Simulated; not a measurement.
## A series of single points on KMgF3

System: KMgF3 (Amm2, 5 atoms in the cell).
Method: DFT PBE, scalar-relativistic, plane waves, PAW, no spin polarisation.

The 8 runs differ only in the geometry, by a shift of atoms along one path in a fixed cell. The shift s is measured from run 5: F4 moves along the Cartesian direction (0.00, −0.71, −0.71), and F3 and F5 with it in fixed proportion. The structure derives from an entry of the Crystallography Open Database.

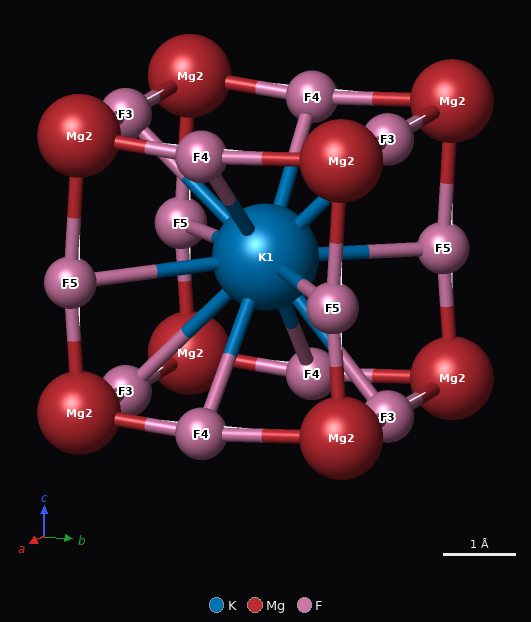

Figure 1. The structure of run 5 (ball-and-stick view of the cell of the calculation, seen slightly off an axis; atoms are numbered from 1 in the order of the input). An atom can appear more than once, as a periodic image.

## Input of run 5
```yaml
crystal:
  lattice:
    - [3.9859, 0.0, 0.0]
    - [0.0, 3.9859, 0.0]
    - [0.0, 0.0, 3.9859]
  atoms:
    - { symbol: K, position: [0.5, 0.5, 0.5] }
    - { symbol: Mg, position: [0.0, 0.0, 0.0] }
    - { symbol: F, position: [0.5, -0.033262882, -0.033262882] }
    - { symbol: F, position: [0.0, 0.466737118, -0.033262882] }
    - { symbol: F, position: [0.0, -0.033262882, 0.466737118] }
basis:
  ecutwfc: 420
kpoints:
  mp_grid: { grid: [6, 6, 6] }
hamiltonian:
  xc: pbe
scf:
  occupations: { method: gaussian, width: 0.05 }
output:
  forces: true
  stress: true
  eigenvalues: true
```

Command:
```bash
dft run input.yaml --threads 1 --pin off --max-ram 2560MiB --backend cpu --events-out ev --progress --plain --runs-dir out
```

Lattice vectors (Å) and fractional positions of run 5:
```
   3.985900    0.000000    0.000000
   0.000000    3.985900    0.000000
   0.000000    0.000000    3.985900
K   0.500000  0.500000  0.500000
Mg  0.000000  0.000000  0.000000
F   0.500000 -0.033263 -0.033263
F   0.000000  0.466737 -0.033263
F   0.000000 -0.033263  0.466737
```

Run 4 differs from it as follows:
```diff
-    - { symbol: F, position: [0.5, -0.033262882, -0.033262882] }
-    - { symbol: F, position: [0.0, 0.466737118, -0.033262882] }
-    - { symbol: F, position: [0.0, -0.033262882, 0.466737118] }
+    - { symbol: F, position: [0.5, -0.0221752547, -0.0221752547] }
+    - { symbol: F, position: [0.0, 0.4778247453, -0.0221752547] }
+    - { symbol: F, position: [0.0, -0.0221752547, 0.4778247453] }
```

## Results, with one run withheld

| run | shift s of F4 (Å) | free energy per atom, from the lowest run given (meV) | pressure (GPa) | gap on the mesh (eV) | force along the path (eV/Å) |
| --- | --- | --- | --- | --- | --- |
| 1 | −0.6875 | 279.50 | 16.04 | 7.19 | 6.528 |
| 2 | −0.4375 | 58.27 | 6.76 | 7.30 | 2.606 |
| 3 | −0.1250 | 0.00 | 3.97 | 7.33 | −0.591 |
| 4 | −0.0625 | ? | ? | ? | ? |
| 5 | 0.0000 | 30.37 | 5.45 | 7.32 | −1.871 |
| 6 | 0.1250 | 95.89 | 8.46 | 7.28 | −3.429 |
| 7 | 0.1875 | 144.41 | 10.57 | 7.26 | −4.353 |
| 8 | 0.2500 | 205.16 | 13.09 | 7.23 | −5.385 |

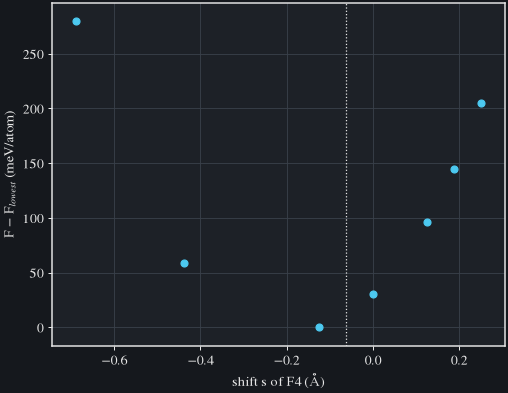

Figure 2. Free energy per atom of the runs given; the dotted line marks run 4.

Estimate the energy of run 4 from the others.

A cubic polynomial in the coordinate, fitted to the 7 runs given, misses them by at most 4.70 meV per atom. With x = s + 0.0982, it reads F = −0.028687 + 203.98 x + 1104.6 x² − 75.261 x³ (meV per atom). At run 4 it gives 8.66 meV per atom, and the run itself gives 11.19. The slope of the fit gives a force −dF/ds of −1.413 eV/Å along the path (summed over the atoms that move), and the printed forces give −1.206 eV/Å. The fit has its minimum at s = −0.1897 Å. The fit misses that run by 2.53 meV per atom. The gap on the mesh lies between 7.19 eV (run 1) and 7.33 eV (run 3); run 4 has 7.33 eV. These are gaps of this functional on this mesh, which can miss the band edges; they aren't the measured gap.

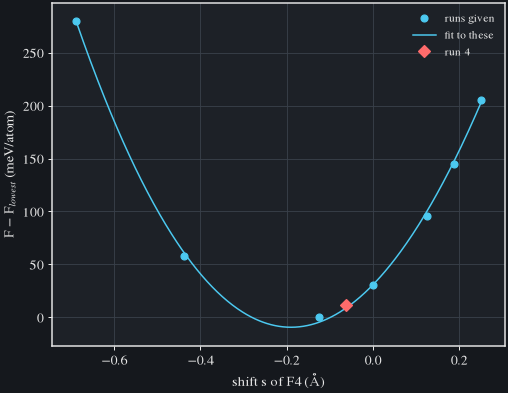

Figure 3. The fit and the withheld run.

## Output, shortened to warnings, some set-up lines, iterations and results (run 4)
```
Basis set: ecut = 420 eV, 1237 PW (Γ), exchange–correlation on 54×54×54 points (8 copies of the dense FFT grid, shifted against one another)
Symmetry: 4 space group operations
k-points: 52 of 216 (time reversal used)
Initial density: superposition of atomic densities (neutral atoms: chi_scale 0, normalization atom), corrected by the library's trained network
[...]
SCF iter   1: F=—  HF=-5894.625474 eV  |F-HF|=—  |Δ(HF+E_count)|=         —  Δρ=5.03e-4  dr2=3.68e-5  ethr=1.77e-3  ⟨swp⟩=6.1  Hψ=6358  notcnv=0
SCF iter   2: F=—  HF=-5894.625175 eV  |F-HF|=—  |Δ(HF+E_count)|=   2.99e-4  Δρ=3.05e-4  dr2=2.25e-5  ethr=9.21e-8  ⟨swp⟩=3.0  Hψ=3465  notcnv=0  defer=1
SCF iter   3: F=—  HF=-5894.625289 eV  |F-HF|=—  |Δ(HF+E_count)|=   1.15e-4  Δρ=1.34e-4  dr2=5.20e-6  ethr=5.63e-8  ⟨swp⟩=2.0  Hψ=2027  notcnv=0
SCF iter   4: F=—  HF=-5894.625307 eV  |F-HF|=—  |Δ(HF+E_count)|=   1.77e-5  Δρ=3.74e-5  dr2=6.10e-7  ethr=1.30e-8  ⟨swp⟩=2.0  Hψ=2028  notcnv=0
SCF iter   5: F=—  HF=-5894.625309 eV  |F-HF|=—  |Δ(HF+E_count)|=   1.58e-6  Δρ=2.22e-5  dr2=1.94e-7  ethr=1.53e-9  ⟨swp⟩=2.0  Hψ=2227  notcnv=0
SCF iter   6: F=-5894.625309 eV  HF=-5894.625309 eV  |F-HF|=3.49e-9  |Δ(HF+E_count)|=   6.02e-8  Δρ=4.28e-6  dr2=6.73e-9  ethr=2.50e-10  ⟨swp⟩=4.4  Hψ=4699  notcnv=0
SCF 1 converged in 6 iterations: F = -5894.625309 eV  dr2 = 6.73e-9
SCF converged after 6 iterations
Free energy (F): -5894.625309 eV
Harris-Foulkes:  -5894.625309 eV  (|F-HF|=3.49e-9)
Internal energy: -5894.625309 eV  (E = F + TS)
E sigma→0 (E₀):  -5894.625309 eV
Fermi energy:    6.508944 eV
--- Per-component energies (eV) ---
  E_band       = -499.810939
  E_kinetic    = 957.166454
  E_local      = -3739.295984  (includes V_loc(G=0)·N_el)
  E_nonlocal   = 327.980366
  E_hartree    = 1361.697789
  E_xc         = -407.340947
  E_vxc        = -514.079093  (∫ρ·V_xc dr)
  E_paw        = -1676.164365  (= ΣΔE_a)
  E_vpaw       = -254.983625  (= ΣTr[D̂ρ^β])
  E_aug_tail   = 0.006202  (compensation charges beyond the density's cutoff)
  E_ewald      = -2718.674824
  E_smearing   = -0.000000  (= −TS)
  E_closure    = 0.000000  (closes the sum)
  Σ components = -5894.625309   (vs F -5894.625309, Δ=0.00e0)
--- Forces (eV/Å), atoms counted from 1 ---
  atom   1  K      0.00000000    -0.11253165    -0.11253165
  atom   2  Mg     0.00000000    -0.74055384    -0.74055384
  atom   3  F      0.00000000     0.11179100     0.11179100
  atom   4  F      0.00000000     0.64604915     0.09521734
  atom   5  F      0.00000000     0.09521734     0.64604915
  max |Σ_I F_I| component: 2.80e-5 eV/Å
--- Stress (GPa, compression-positive) ---
        3.742663       0.000000       0.000000
        0.000000       4.908839      -0.146719
        0.000000      -0.146719       4.908839
  P = ⅓ Tr σ = 4.5201 GPa (45.201 kbar)
```

Timing: 8 timed runs behind this (PBE single point; inputs of 5 atoms) took 6.2 to 6.5 s of wall time each (median 6.4 s), on one thread of Arm Neoverse V2. The hosts were shared with other jobs. The program was a development build.
